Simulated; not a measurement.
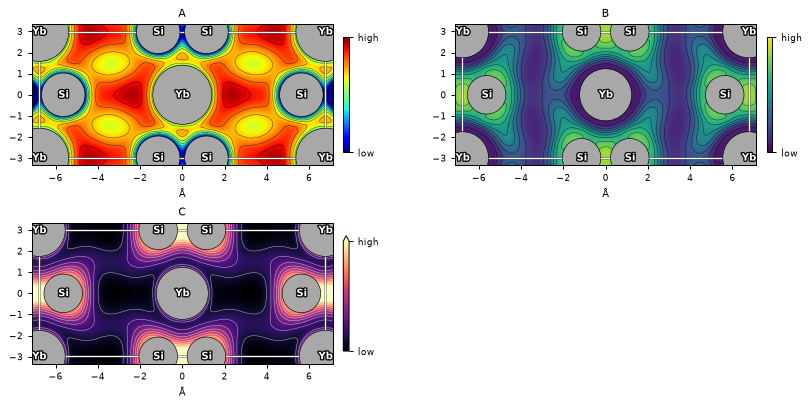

YbSi2: 3 fields on the (110) plane of the conventional cell, with unlabelled colour scales. Grey discs cover the atomic cores.

Space group I4₁/amd; a structure from a database of computed crystals, not necessarily the ambient phase; computed pressure about −3 GPa in this cell; no Hubbard U on the f states and no spin–orbit coupling; the program warned that a starting moment wasn't kept; spin-polarised, but the moments vanished.

Level of theory: Kohn-Sham DFT of a periodic cell, PBE, built-in PAW.

```cif
data_structure
_symmetry_space_group_name_H-M 'P 1'
_symmetry_Int_Tables_number 1
_cell_length_a 4.2173
_cell_length_b 4.2173
_cell_length_c 13.5548
_cell_angle_alpha 90.000
_cell_angle_beta 90.000
_cell_angle_gamma 90.000
_cell_volume 241.08
loop_
_atom_site_label
_atom_site_type_symbol
_atom_site_fract_x
_atom_site_fract_y
_atom_site_fract_z
_atom_site_occupancy
Yb1 Yb 0.50000 0.50000 0.00000 1
Yb2 Yb 0.00000 0.00000 0.50000 1
Yb3 Yb 0.50000 0.00000 0.25000 1
Yb4 Yb 0.00000 0.50000 0.75000 1
Si1 Si 0.50000 0.50000 0.41583 1
Si2 Si 0.00000 0.00000 0.91583 1
Si3 Si 0.00000 0.50000 0.16583 1
Si4 Si 0.50000 0.00000 0.66583 1
Si5 Si 0.00000 0.50000 0.33417 1
Si6 Si 0.50000 0.00000 0.83417 1
Si7 Si 0.00000 0.00000 0.08417 1
Si8 Si 0.50000 0.50000 0.58417 1
```

Match the panels to the quantities (electron localisation function, electrostatic potential energy of an electron and valence pseudo-density).

Answer. Panel A: electrostatic potential energy of an electron (low next to the atoms, rising into the space between them). Panel B: electron localisation function. Panel C: valence pseudo-density. From the grid: Si–Si (2.28 Å): the density is about 0.55 e/Å³ at the midpoint; the ELF peaks at about 0.85 between the atoms. Yb–Si (3.19 Å): ρ is about 0.14 e/Å³ halfway; the ELF peaks at about 0.65 in the valence shell of Si, 1.0 Å from its nucleus, and drops to about 0.10 between the two atoms.

The PBE single point behind this (6 atoms in its input) took 57 s of wall time on 2 threads of Arm Neoverse V2, with a peak memory of 0.73 GiB. Command: `dft run input.yaml --threads 2 --pin off --max-ram 5120MiB --backend cpu --events-out ev --progress --plain --runs-dir out`. The host was shared, so the time is rough. The program was a development build.
